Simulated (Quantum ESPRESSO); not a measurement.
HfS₂: fields calculation (part 2 of 3)

Continued. System: HfS₂ (P1, 3 atoms in the cell). Method: Kohn-Sham DFT of a periodic cell, WC, spin-orbit coupling, PseudoDojo 0.4 FR PBE standard, no spin polarisation (Quantum ESPRESSO 7.5); cutoff 789.13 eV, 6×6×4 k-mesh, cold smearing of 0.05 eV. The structure derives from a Materials Project entry.

Geometry of the input (Å; fractional positions):
```
3.6397  0.0000  0.0000
-1.8198  3.1520  0.0000
0.0000  0.0000  6.0556
Hf -0.0214  -0.0113  -0.0018
S  0.3332  0.6781  0.2396
S  0.6563  0.3182  0.7587
```

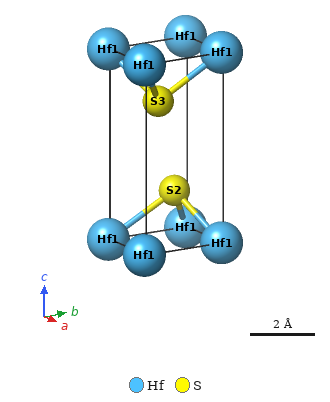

*The structure as given in the input (ball-and-stick view of the cell of the calculation, seen slightly off an axis; atoms are numbered from 1 in the order of the input).*

## The program's output, continued
```
   -55.0236 -55.0236 -29.3676 -29.3671 -21.7322 -21.7306 -21.6432 -21.6414
    -5.2589  -5.2505  -4.8158  -4.8111   2.4931   2.4975   3.1292   3.1353
     4.1604   4.1665   4.4858   4.4945   5.6051   5.6097   5.8533   5.8655
     7.9965   8.0111  10.2223  10.2591  10.5457  10.5639  12.2789  12.3117
    12.4139  12.4901  13.1992  13.2249  13.6617  13.6791

          k = 0.0000-0.5774 0.0000 (  3498 PWs)   bands (ev):

   -55.0221 -55.0221 -29.3759 -29.3759 -21.7692 -21.7692 -21.6455 -21.6455
    -5.0793  -5.0793  -4.6036  -4.6036   1.9403   1.9403   3.7302   3.7302
     4.1388   4.1388   4.2088   4.2088   4.9404   4.9404   5.4926   5.4926
     7.9312   7.9312  10.6051  10.6051  10.8994  10.8994  12.7685  12.7685
    12.9513  12.9513  13.4019  13.4019  14.5636  14.5636

          k = 0.0000-0.5774 0.1503 (  3496 PWs)   bands (ev):

   -55.0221 -55.0221 -29.3759 -29.3759 -21.7692 -21.7692 -21.6455 -21.6455
    -5.1051  -5.1041  -4.5677  -4.5666   1.8770   1.8783   3.4078   3.4087
     4.1355   4.1379   4.3086   4.3154   5.3199   5.3719   5.5984   5.6531
     7.8834   7.8913  10.6064  10.6104  10.8975  10.9022  12.2838  12.3300
    12.8273  12.8940  13.4514  13.4939  13.8835  13.8995

          k = 0.0000-0.5774-0.3005 (  3500 PWs)   bands (ev):

   -55.0221 -55.0221 -29.3759 -29.3759 -21.7692 -21.7692 -21.6455 -21.6455
    -5.1270  -5.1270  -4.5335  -4.5335   1.8111   1.8111   3.2395   3.2395
     4.0832   4.0832   4.3749   4.3749   5.5985   5.5985   5.8987   5.8987
     7.7987   7.7987  10.6125  10.6125  10.9045  10.9045  12.1438  12.1438
    12.7248  12.7248  12.8661  12.8661  14.1087  14.1087

          k = 0.1667 0.2887 0.0000 (  3481 PWs)   bands (ev):

   -55.0244 -55.0244 -29.3635 -29.3628 -21.7068 -21.7060 -21.6487 -21.6458
    -5.4880  -5.4804  -4.7512  -4.7400   3.0319   3.0351   3.4261   3.4357
     3.6810   3.6890   4.3694   4.3829   5.0708   5.0792   6.1567   6.1595
     8.8566   8.8808   9.4030   9.4183  10.5913  10.6064  11.6218  11.6532
    12.7259  12.7432  14.6815  14.6950  14.8972  14.9344

          k = 0.1667 0.2887 0.1503 (  3499 PWs)   bands (ev):

   -55.0244 -55.0244 -29.3635 -29.3628 -21.7068 -21.7061 -21.6487 -21.6458
    -5.4272  -5.4192  -4.8250  -4.8151   2.9461   2.9485   3.3198   3.3251
     3.9281   3.9399   4.4816   4.4933   5.0640   5.0696   6.0687   6.0718
     8.9346   8.9686   9.2268   9.2654  10.6961  10.7144  11.6856  11.7269
    12.2885  12.3142  14.4245  14.4399  15.2078  15.2327

          k = 0.1667 0.2887-0.3005 (  3502 PWs)   bands (ev):

   -55.0244 -55.0244 -29.3635 -29.3628 -21.7068 -21.7061 -21.6487 -21.6458
    -5.3371  -5.3267  -4.9322  -4.9202   2.9591   2.9665   3.1446   3.1503
     4.1294   4.1366   4.6746   4.6873   5.0382   5.0460   5.9291   5.9348
     8.9719   9.0227   9.1442   9.1907  10.7394  10.7567  11.7568  11.8078
    11.9204  11.9654  14.4689  14.4741  15.1332  15.1973

          k = 0.1667 0.4811 0.0000 (  3488 PWs)   bands (ev):

   -55.0220 -55.0220 -29.3763 -29.3756 -21.7532 -21.7515 -21.6653 -21.6624
    -5.0011  -4.9854  -4.7052  -4.6912   2.4137   2.4155   3.3729   3.3869
     4.0454   4.1141   4.1740   4.2431   4.5889   4.6169   5.3312   5.3403
     8.8663   8.8807  10.0851  10.1401  10.7327  10.7590  12.0037  12.0446
    13.1011  13.1059  14.1619  14.1824  14.8174  14.8264

          k = 0.1667 0.4811 0.1503 (  3492 PWs)   bands (ev):

   -55.0220 -55.0220 -29.3763 -29.3756 -21.7532 -21.7515 -21.6653 -21.6625
    -5.0331  -5.0192  -4.6623  -4.6504   2.3309   2.3335   3.1448   3.1560
     4.0438   4.0647   4.4544   4.4759   4.6576   4.6796   5.5747   5.5813
     8.7020   8.7146  10.0743  10.1310  10.7549  10.7839  11.9908  12.0368
    12.9141  12.9293  14.0329  14.0639  14.4456  14.4813

          k = 0.1667 0.4811-0.3005 (  3504 PWs)   bands (ev):

   -55.0220 -55.0220 -29.3763 -29.3756 -21.7532 -21.7515 -21.6653 -21.6625
    -5.0072  -4.9931  -4.6894  -4.6790   2.3019   2.3046   3.0710   3.0794
     4.0742   4.0829   4.4987   4.5214   4.7878   4.8080   5.5936   5.5976
     8.6677   8.6841   9.9438   9.9877  10.7586  10.7772  12.0658  12.1041
    13.1173  13.1533  13.8357  13.8565  14.0082  14.0244

          k = 0.3333 0.5774 0.0000 (  3498 PWs)   bands (ev):

   -55.0212 -55.0212 -29.3807 -29.3800 -21.7517 -21.7508 -21.6891 -21.6867
    -4.8082  -4.7713  -4.7151  -4.6823   2.7416   2.7422   3.1215   3.1573
     3.2842   3.3168   4.5402   4.5556   4.6424   4.6583   5.0590   5.0698
     9.2618   9.2733  10.1907  10.2214  10.4521  10.4794  12.2129  12.2377
    12.3470  12.3564  13.8115  13.8176  16.3183  16.3723

          k = 0.3333 0.5774 0.1503 (  3498 PWs)   bands (ev):

   -55.0212 -55.0212 -29.3807 -29.3800 -21.7517 -21.7507 -21.6891 -21.6867
    -4.8087  -4.7740  -4.7136  -4.6835   2.8502   2.8519   3.0327   3.0649
     3.2142   3.2426   4.6663   4.6797   4.7741   4.7798   4.8894   4.8978
     9.3417   9.3556  10.0315  10.0570  10.2734  10.2961  12.4815  12.5035
    12.6067  12.6312  14.1791  14.1849  15.7084  15.7852

          k = 0.3333 0.5774-0.3005 (  3486 PWs)   bands (ev):

   -55.0212 -55.0212 -29.3807 -29.3800 -21.7516 -21.7507 -21.6891 -21.6868
    -4.8097  -4.7756  -4.7136  -4.6838   2.9471   2.9692   2.9926   2.9999
     3.1553   3.1780   4.5716   4.5762   4.8958   4.9011   4.9155   4.9200
     9.4130   9.4307   9.8887   9.9051  10.1204  10.1317  12.7564  12.7841
    12.9156  12.9328  14.8961  14.9051  15.0508  15.0990

          k =-0.1667 0.0962 0.0000 (  3501 PWs)   bands (ev):

   -55.0268 -55.0268 -29.3507 -29.3501 -21.6780 -21.6765 -21.6137 -21.6121
    -5.9765  -5.9714  -4.7098  -4.7036   2.4403   2.4417   3.6638   3.6713
     4.1910   4.2012   5.0260   5.0451   6.0365   6.0585   6.6103   6.6123
     8.4836   8.5070   9.3763   9.4680   9.7054   9.7655  11.6245  11.6560
    12.0268  12.0470  13.2170  13.2308  14.0554  14.0685

          k = 0.1667 0.0962 0.0000 (  3501 PWs)   bands (ev):

   -55.0268 -55.0268 -29.3505 -29.3502 -21.6781 -21.6768 -21.6127 -21.6124
    -5.9771  -5.9743  -4.7089  -4.7009   2.4386   2.4393   3.6693   3.6732
     4.1805   4.1820   5.0434   5.0511   6.0404   6.0446   6.6088   6.6099
     8.5116   8.5186   9.3939   9.4050   9.7306   9.7390  11.6288  11.6413
    12.0769  12.0870  13.1982  13.2201  14.0241  14.0600

          k = 0.0000-0.1925 0.1503 (  3516 PWs)   bands (ev):

   -55.0268 -55.0268 -29.3506 -29.3500 -21.6793 -21.6775 -21.6117 -21.6101
    -5.9039  -5.8987  -4.8265  -4.8202   2.7560   2.7576   3.5850   3.5921
     4.1375   4.1445   5.1333   5.1552   5.9421   5.9647   6.1449   6.1501
     8.5179   8.5308   9.3190   9.3675   9.8835   9.9092  11.4749  11.5085
    12.4792  12.4847  13.7200  13.7447  14.1461  14.1663

          k =-0.1667 0.0962 0.1503 (  3516 PWs)   bands (ev):

   -55.0268 -55.0268 -29.3507 -29.3502 -21.6781 -21.6766 -21.6137 -21.6121
    -5.8948  -5.8894  -4.8359  -4.8294   2.7592   2.7612   3.5774   3.5837
     4.2253   4.2346   5.0632   5.0885   5.9267   5.9504   6.1585   6.1631
     8.4525   8.4692   9.4197   9.4802   9.8805   9.9117  11.5759  11.6132
    12.2508  12.2564  13.6416  13.6637  14.1673  14.1857

          k = 0.1667 0.0962 0.1503 (  3516 PWs)   bands (ev):

   -55.0268 -55.0268 -29.3505 -29.3502 -21.6781 -21.6768 -21.6127 -21.6124
    -5.8944  -5.8924  -4.8350  -4.8283   2.7592   2.7629   3.5782   3.5838
     4.2158   4.2169   5.0818   5.0878   5.9306   5.9351   6.1606   6.1666
     8.4822   8.4879   9.4187   9.4265   9.8862   9.8965  11.5649  11.5907
    12.2961  12.3009  13.6726  13.6813  14.1495  14.1575

          k =-0.1667-0.0962 0.1503 (  3516 PWs)   bands (ev):

   -55.0268 -55.0268 -29.3505 -29.3502 -21.6781 -21.6768 -21.6127 -21.6124
    -5.9032  -5.8990  -4.8229  -4.8134   2.6771   2.6779   3.6546   3.6559
     4.1643   4.1659   4.9734   4.9854   6.0585   6.0632   6.2915   6.2942
     8.4811   8.4953   9.4123   9.4207  10.0637  10.0689  11.4849  11.4981
    11.9753  11.9833  13.5669  13.5940  14.0952  14.1310

          k = 0.1667-0.0962 0.1503 (  3516 PWs)   bands (ev):

   -55.0268 -55.0268 -29.3507 -29.3501 -21.6781 -21.6766 -21.6137 -21.6121
    -5.9015  -5.8960  -4.8235  -4.8184   2.6818   2.6835   3.6461   3.6531
     4.1760   4.1845   4.9624   4.9792   6.0505   6.0743   6.2862   6.2966
     8.4520   8.4799   9.4072   9.4822  10.0462  10.0812  11.4802  11.5139
    11.9255  11.9396  13.5937  13.6125  14.1374  14.1587

          k =-0.1667 0.0962-0.3005 (  3510 PWs)   bands (ev):

   -55.0268 -55.0268 -29.3507 -29.3502 -21.6781 -21.6766 -21.6137 -21.6121
    -5.7996  -5.7938  -4.9685  -4.9632   3.2451   3.2463   3.3208   3.3284
     4.2086   4.2153   5.0795   5.1032   5.7123   5.7243   6.0049   6.0238
     8.4360   8.4588   9.4274   9.4880  10.1795  10.2047  11.4834  11.5214
    12.1543  12.1569  13.9938  14.0017  14.3339  14.3567

          k = 0.1667 0.0962-0.3005 (  3510 PWs)   bands (ev):

   -55.0268 -55.0268 -29.3505 -29.3503 -21.6782 -21.6769 -21.6127 -21.6124
    -5.8008  -5.7969  -4.9681  -4.9595   3.2391   3.2402   3.3273   3.3305
     4.1981   4.1991   5.0949   5.1066   5.7172   5.7201   6.0129   6.0164
     8.4671   8.4784   9.4243   9.4311  10.1846  10.1973  11.4770  11.5061
    12.1967  12.2014  13.9807  13.9858  14.3302  14.3521

          k =-0.3333 0.1925 0.0000 (  3504 PWs)   bands (ev):

   -55.0236 -55.0236 -29.3679 -29.3674 -21.7319 -21.7304 -21.6460 -21.6440
    -5.2952  -5.2859  -4.7733  -4.7665   2.6331   2.6358   3.5809   3.5880
     3.7055   3.7097   4.3785   4.3801   5.4504   5.5021   5.6874   5.7401
     8.0382   8.0455  10.2083  10.2594  10.5114  10.5570  12.4452  12.4817
    12.6334  12.6725  13.7583  13.7863  14.3928  14.4163

          k = 0.3333 0.1925 0.0000 (  3504 PWs)   bands (ev):

   -55.0236 -55.0236 -29.3678 -29.3675 -21.7318 -21.7305 -21.6447 -21.6443
    -5.3037  -5.2925  -4.7714  -4.7543   2.6380   2.6410   3.5704   3.5990
     3.6870   3.7253   4.3430   4.3438   5.4864   5.4970   5.7059   5.7149
     8.0483   8.0518  10.2260  10.2382  10.5322  10.5460  12.5107  12.5267
    12.6228  12.6451  13.7974  13.8029  14.3669  14.3952

          k = 0.0000-0.3849 0.1503 (  3482 PWs)   bands (ev):

   -55.0236 -55.0236 -29.3676 -29.3671 -21.7322 -21.7305 -21.6431 -21.6414
    -5.2556  -5.2469  -4.8294  -4.8229   2.6998   2.7057   3.2715   3.2769
     4.1602   4.1770   4.2689   4.2853   5.3875   5.4179   5.5635   5.5848
     8.0942   8.1041  10.1968  10.2256  10.4394  10.4598  12.6898  12.7154
    12.8778  12.9399  13.3158  13.3684  14.5156  14.5284

          k =-0.3333 0.1925 0.1503 (  3482 PWs)   bands (ev):

   -55.0236 -55.0236 -29.3679 -29.3674 -21.7319 -21.7305 -21.6460 -21.6441
    -5.2004  -5.1899  -4.8839  -4.8779   2.6798   2.6848   3.3087   3.3145
     4.2078   4.2195   4.3929   4.4052   5.3190   5.3517   5.5220   5.5442
     8.0105   8.0222  10.2357  10.2694  10.4672  10.4926  12.4944  12.5292
    12.9346  12.9751  13.2606  13.3069  14.5894  14.6010

          k = 0.3333 0.1925 0.1503 (  3482 PWs)   bands (ev):

   -55.0236 -55.0236 -29.3678 -29.3675 -21.7318 -21.7305 -21.6447 -21.6444
    -5.2102  -5.1965  -4.8832  -4.8642   2.6838   2.6886   3.3057   3.3118
     4.2186   4.2328   4.3469   4.3506   5.3392   5.3489   5.5450   5.5489
     8.0271   8.0291  10.2401  10.2556  10.4694  10.4834  12.5660  12.5748
    12.9402  12.9654  13.2627  13.2696  14.5730  14.5873

          k =-0.3333-0.1925 0.1503 (  3482 PWs)   bands (ev):

   -55.0236 -55.0236 -29.3678 -29.3675 -21.7318 -21.7305 -21.6447 -21.6444
    -5.3063  -5.2948  -4.7604  -4.7430   2.4522   2.4551   3.2632   3.2683
     4.1287   4.1447   4.2783   4.2785   5.6218   5.6269   6.0575   6.0615
     7.9431   7.9504  10.2533  10.2632  10.6824  10.6995  12.0425  12.0652
    12.3224  12.3394  13.3682  13.3818  13.6412  13.6595

          k = 0.3333-0.1925 0.1503 (  3482 PWs)   bands (ev):

   -55.0236 -55.0236 -29.3679 -29.3674 -21.7319 -21.7304 -21.6460 -21.6441
    -5.2973  -5.2880  -4.7621  -4.7564   2.4535   2.4555   3.2640   3.2695
     4.1328   4.1412   4.3057   4.3119   5.5997   5.6177   6.0462   6.0668
     7.9333   7.9451  10.2390  10.2874  10.6646  10.7036  12.0273  12.0725
    12.2628  12.3154  13.3733  13.3859  13.6635  13.6963

          k =-0.3333 0.1925-0.3005 (  3490 PWs)   bands (ev):

   -55.0236 -55.0236 -29.3680 -29.3674 -21.7319 -21.7305 -21.6460 -21.6441
    -5.2060  -5.1956  -4.8689  -4.8649   2.5050   2.5088   3.1550   3.1613
     4.2912   4.3026   4.4944   4.5066   5.5569   5.5612   5.7629   5.7747
     7.9155   7.9321  10.2727  10.3169  10.5869  10.6076  12.1632  12.1919
    12.3420  12.3979  13.2698  13.2934  13.7446  13.7576

          k = 0.3333 0.1925-0.3005 (  3490 PWs)   bands (ev):

   -55.0236 -55.0236 -29.3678 -29.3675 -21.7318 -21.7305 -21.6448 -21.6444
    -5.2161  -5.2022  -4.8688  -4.8497   2.5031   2.5070   3.1531   3.1591
     4.2689   4.2705   4.4858   4.5028   5.5703   5.5781   5.7821   5.7832
     7.9319   7.9368  10.2803  10.2928  10.5867  10.6005  12.1934  12.2131
    12.3948  12.4210  13.2380  13.2503  13.7235  13.7367

          k = 0.5000-0.2887 0.0000 (  3498 PWs)   bands (ev):

   -55.0220 -55.0220 -29.3764 -29.3764 -21.7703 -21.7703 -21.6477 -21.6477
    -5.0271  -5.0271  -4.6501  -4.6501   1.8593   1.8593   3.8392   3.8392
     4.2638   4.2638   4.3694   4.3694   4.7949   4.7949   5.4802   5.4802
     7.8612   7.8612  10.5594  10.5594  10.8367  10.8367  12.7296  12.7296
    12.8807  12.8807  13.3384  13.3384  14.4387  14.4387

          k =-0.5000-0.2887 0.0000 (  3498 PWs)   bands (ev):

   -55.0220 -55.0220 -29.3763 -29.3763 -21.7700 -21.7700 -21.6473 -21.6473
    -5.0347  -5.0347  -4.6444  -4.6444   1.8716   1.8716   3.8274   3.8274
     4.2304   4.2304   4.3492   4.3492   4.8124   4.8124   5.4893   5.4893
     7.8668   7.8668  10.5666  10.5666  10.8501  10.8501  12.7843  12.7843
    13.0457  13.0457  13.1303  13.1303  14.4992  14.4992

          k = 0.5000-0.2887 0.1503 (  3496 PWs)   bands (ev):

   -55.0220 -55.0220 -29.3764 -29.3764 -21.7703 -21.7703 -21.6477 -21.6477
    -5.0696  -5.0678  -4.5987  -4.5967   1.8267   1.8277   3.5292   3.5300
     4.2406   4.2446   4.3529   4.3625   5.2356   5.2903   5.5752   5.6322
     7.7998   7.8085  10.5657  10.5698  10.8404  10.8453  12.2619  12.3278
    12.7350  12.8154  13.5478  13.5821  13.9050  13.9138

          k =-0.5000-0.2887 0.1503 (  3496 PWs)   bands (ev):

   -55.0220 -55.0220 -29.3763 -29.3763 -21.7700 -21.7700 -21.6473 -21.6473
    -5.0748  -5.0729  -4.5953  -4.5932   1.8342   1.8356   3.5125   3.5149
     4.2075   4.2134   4.3505   4.3630   5.2701   5.2817   5.6074   5.6162
     7.8101   7.8121  10.5726  10.5747  10.8542  10.8564  12.3629  12.3753
    12.7512  12.7548  13.4897  13.5201  13.9171  13.9355

          k = 0.5000-0.2887-0.3005 (  3500 PWs)   bands (ev):

   -55.0220 -55.0220 -29.3764 -29.3764 -21.7703 -21.7703 -21.6478 -21.6478
    -5.1027  -5.1027  -4.5527  -4.5527   1.7911   1.7911   3.3483   3.3483
     4.1957   4.1957   4.3696   4.3696   5.5587   5.5587   5.8102   5.8102
     7.7102   7.7102  10.5764  10.5764  10.8546  10.8546  12.1738  12.1738
    12.6700  12.6700  12.9755  12.9755  14.2907  14.2907

          k =-0.5000-0.2887-0.3005 (  3500 PWs)   bands (ev):

   -55.0220 -55.0220 -29.3763 -29.3763 -21.7700 -21.7700 -21.6474 -21.6474
    -5.1062  -5.1062  -4.5507  -4.5507   1.7942   1.7942   3.3338   3.3338
     4.1626   4.1626   4.3760   4.3760   5.5713   5.5713   5.8244   5.8244
     7.7164   7.7164  10.5811  10.5811  10.8659  10.8659  12.3385  12.3385
    12.5017  12.5017  12.9750  12.9750  14.2679  14.2679

          k =-0.1667 0.2887 0.0000 (  3481 PWs)   bands (ev):

   -55.0244 -55.0244 -29.3634 -29.3630 -21.7072 -21.7056 -21.6480 -21.6471
    -5.4840  -5.4771  -4.7517  -4.7463   3.0350   3.0368   3.4302   3.4384
     3.6873   3.6914   4.3707   4.3804   5.0770   5.0852   6.1531   6.1582
     8.8321   8.8686   9.4001   9.4472  10.5805  10.6174  11.5940  11.6182
    12.7192  12.7809  14.7046  14.7205  14.8490  14.9179

          k = 0.3333 0.0000 0.0000 (  3481 PWs)   bands (ev):

   -55.0244 -55.0244 -29.3637 -29.3631 -21.7066 -21.7059 -21.6503 -21.6478
    -5.4631  -5.4544  -4.7783  -4.7673   3.0424   3.0457   3.4669   3.4806
     3.6775   3.6892   4.4058   4.4220   5.0668   5.0738   6.1292   6.1326
     8.8003   8.8238   9.4278   9.4487  10.6062  10.6274  11.4327  11.4650
    12.8859  12.9106  14.6852  14.7163  14.8758  14.9082

          k =-0.1667-0.2887 0.1503 (  3499 PWs)   bands (ev):

   -55.0244 -55.0244 -29.3635 -29.3628 -21.7068 -21.7061 -21.6487 -21.6458
    -5.4206  -5.4115  -4.8349  -4.8225   2.9579   2.9667   3.3086   3.3155
     3.9094   3.9276   4.4823   4.5042   5.0835   5.0945   6.0550   6.0590
     8.8848   8.9190   9.3098   9.3275  10.6620  10.6782  11.7075  11.7355
    12.2731  12.2876  14.4704  14.4886  15.1437  15.2468

          k =-0.1667 0.2887-0.1503 (  3499 PWs)   bands (ev):

   -55.0244 -55.0244 -29.3634 -29.3630 -21.7073 -21.7057 -21.6480 -21.6471
    -5.4151  -5.4080  -4.8352  -4.8312   2.9675   2.9719   3.3078   3.3166
     3.9239   3.9316   4.4831   4.4936   5.0870   5.0995   6.0489   6.0511
     8.8493   8.9064   9.3083   9.3761  10.6416  10.6875  11.6840  11.7073
    12.2600  12.3276  14.4700  14.4764  15.1571  15.2368

          k = 0.1667-0.2887-0.1503 (  3499 PWs)   bands (ev):

   -55.0244 -55.0244 -29.3634 -29.3630 -21.7073 -21.7056 -21.6480 -21.6471
    -5.4236  -5.4170  -4.8246  -4.8203   2.9469   2.9525   3.3203   3.3293
     3.9413   3.9502   4.4748   4.4884   5.0645   5.0759   6.0649   6.0671
     8.8928   8.9652   9.2233   9.3032  10.6846  10.7327  11.6656  11.6812
    12.2888  12.3512  14.4163  14.4240  15.1768  15.2620

          k = 0.3333 0.0000 0.1503 (  3499 PWs)   bands (ev):

   -55.0244 -55.0244 -29.3637 -29.3631 -21.7066 -21.7059 -21.6504 -21.6478
    -5.3975  -5.3882  -4.8570  -4.8474   2.9849   2.9877   3.3238   3.3307
     3.9634   3.9740   4.5002   4.5110   5.0583   5.0632   6.0180   6.0193
     8.8681   8.9036   9.2758   9.3198  10.6807  10.7050  11.5472  11.5888
    12.3932  12.4246  14.4313  14.4489  15.1683  15.1933

          k =-0.3333-0.0000 0.1503 (  3499 PWs)   bands (ev):
```

Cost: the Quantum ESPRESSO run behind this (3 atoms in its input) took 10 min of wall time on one thread of Intel Xeon Platinum 8259CL (Skylake/Cascade Lake). The host was shared with other jobs.
